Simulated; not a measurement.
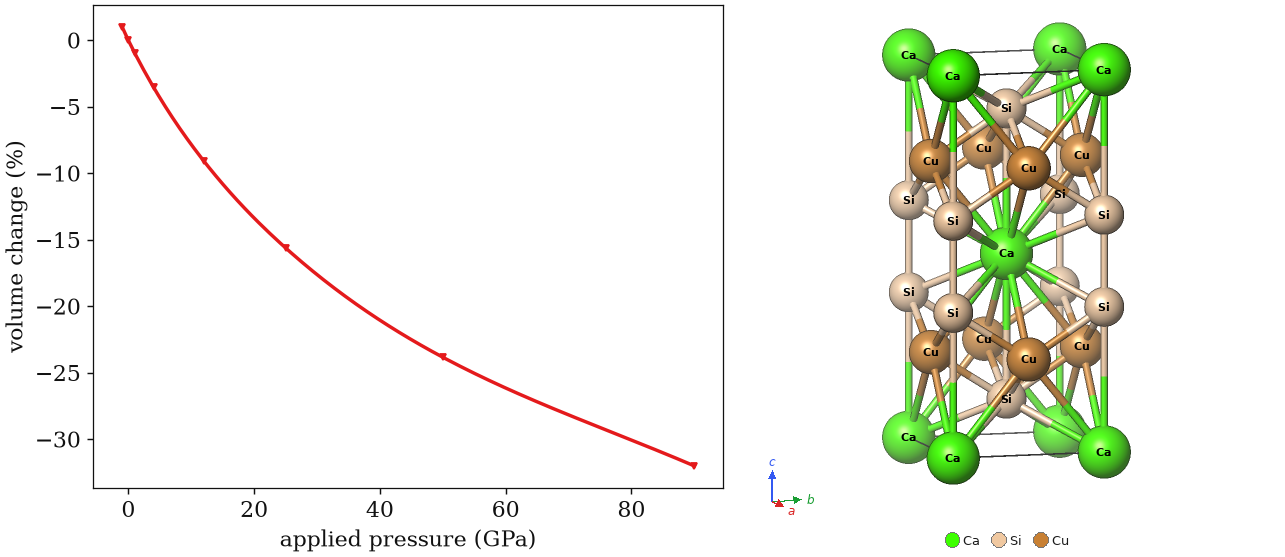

The plot gives the computed volume change against applied pressure for CaCu₂Si₂, space group I4/mmm (No. 139). The conventional cell is drawn beside the plot.

Cell as given: a = 5.666 Å, b = 5.666 Å, c = 5.666 Å, α = 138.62°, β = 138.62°, γ = 59.95°; 5 atoms.

How it was computed, with an electronic-structure code: volume, enthalpy and cell of a crystal along a series of hydrostatic pressures at zero temperature, keeping its symmetry; changes are against the given cell; the k mesh follows the cell and the gap; plane waves with PAW datasets, Γ-centred k mesh. Level: PBEsol, no spin polarisation.

- wave cutoff: 420 eV
- occupations: Gaussian
- k mesh at zero pressure: 12×12×12
- smearing width at zero pressure: 0.1 eV

How does the volume change vary with applied pressure?

Answer. It falls from 1.02 % at applied pressure −1 GPa to −32.00 % at 90 GPa.

Is there a gap?

Answer. No, the levels on the k mesh show a metal at every point.

Note: far from the equilibrium volume.

Time and hardware: 8 timed runs behind this (inputs of 5 atoms) needed 22 s to 2.6 min of wall time each (median 35 s), on one thread of AMD EPYC 9R45 (Zen 5) or Arm Neoverse V1. Among them: PBEsol cell relaxation, 2.6 min. The hosts were shared, so the times are rough. The program was a development build.
